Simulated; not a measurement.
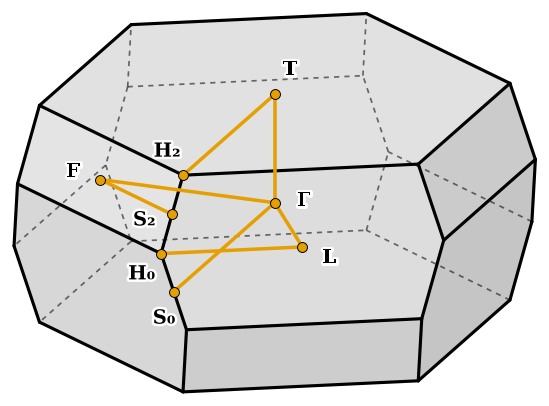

The figure shows the first Brillouin zone with its special points and a band path. Crystal: MgCdTe₂, the input geometry of an electronic-structure calculation (not necessarily at equilibrium). Geometry calculated from the standardised cell; symmetry tolerance 0.002 Å.

Labels and path follow the convention of Hinuma et al. (2017), as computed by seekpath.

### Which Bravais lattice has this zone?

A rhombohedral lattice (hR; extended symbol hR1). The zone is a truncated octahedron in its combinatorial type: 14 faces (6 with 4 edges, 8 with 6 edges), 36 edges, 24 vertices.

### In which order does the conventional band path visit the special points?

Γ–T–H₂ | H₀–L–Γ–S₀ | S₂–F–Γ

The PBE single point behind this (4 atoms in its input) was stopped at its time limit after 64 s of wall time on one thread (processor not recorded). The program was a development build.
